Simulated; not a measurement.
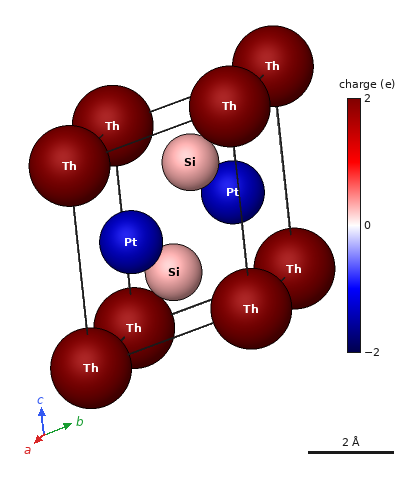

Spheres-only drawing of the structure, looking slightly off an axis. The frame is the simulation cell; atoms at its boundary are shown with their periodic copies. The atoms of this ThSi2Pt2 cell are coloured by their Bader charge.

The calculation used DFT, PAW plane waves, r2SCAN, with wavefunction cutoff 500 eV, k-point mesh 6×6×6, Methfessel-Paxton smearing of 0.15 eV, no spin polarisation.

Q: Which way does the charge move?

A: Most positive: Th; most negative: Pt. Charges: about Th +1.9 e; Si +0.3 e; Pt -1.3 e.

Provenance: a structure as deposited in the Crystallography Open Database, scaled to 103.1 % of the listed volume. Atoms and cell were optimised with DFT, PAW plane waves, r2SCAN.

Timing: the run behind this (5 atoms in its input) took 61 s on 2 threads of Intel Xeon Platinum 8375C (Ice Lake), with a peak memory of 0.73 GiB. The host was shared, so the time is rough. The program was a development build.
